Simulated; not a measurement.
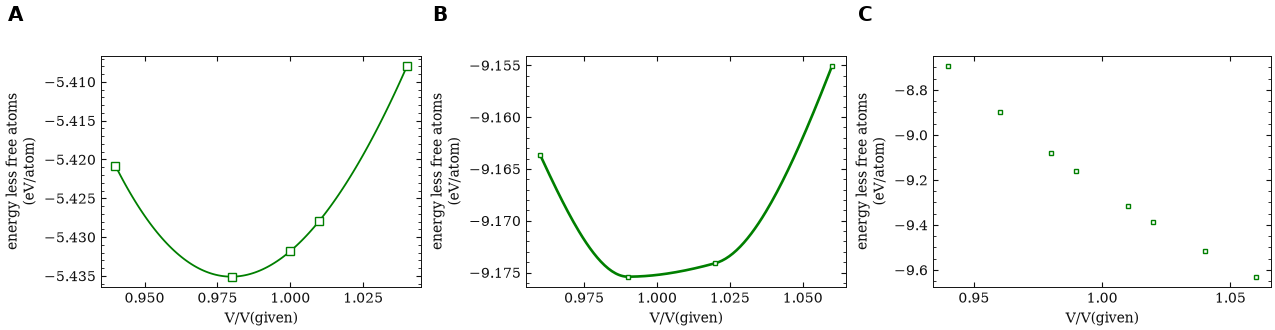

Each panel shows the energy less free atoms against V/V(given) for one of these solids: BN, P6_3/mmc (No. 194), 9.0 Å³/atom; ScPd₃, Pm-3m (No. 221), 15.6 Å³/atom; TaN, P6_3mc (No. 186), 9.9 Å³/atom.

How it was computed, with an electronic-structure code: periodic Kohn-Sham DFT of a crystal at fixed atoms, scaled to the stated factor times the given cell; pressure positive in compression, energy less spherical unpolarised free atoms. Level: PBEsol.

Which panel belongs to which solid?

A is ScPd₃ (energy less free atoms from −5.4351 eV/atom to −5.4080 eV/atom, V0 15.31 Å³/atom, B0 168 GPa); B is BN (energy less free atoms from −9.1754 eV/atom to −9.1551 eV/atom); C is TaN (energy less free atoms from −9.6299 eV/atom to −8.6948 eV/atom).

For BN, limits of the calculation: the atomic fractions, and in a volume scan the shape, are frozen while scaling, which makes layered, chain and framework solids too stiff.

For TaN, limits of the calculation: cell far from its zero-pressure volume; no spin-orbit coupling on heavy atoms; the volumes run don't bracket the minimum of the energy, so any equilibrium value is extrapolated; the atomic fractions, and in a volume scan the shape, are frozen while scaling, which makes layered, chain and framework solids too stiff.

Time and hardware: 17 timed runs behind this (inputs of 4 atoms) took 18 to 61 s of wall time each (median 44 s), on one thread of Arm Neoverse V2 or Intel Xeon 6975P-C (Granite Rapids). Launch command of the longest: `dft run input.yaml --threads 1 --pin off --max-ram 6144MiB --backend cpu --events-out ev --progress --plain --runs-dir out`. The hosts were shared, and the program was a development build.
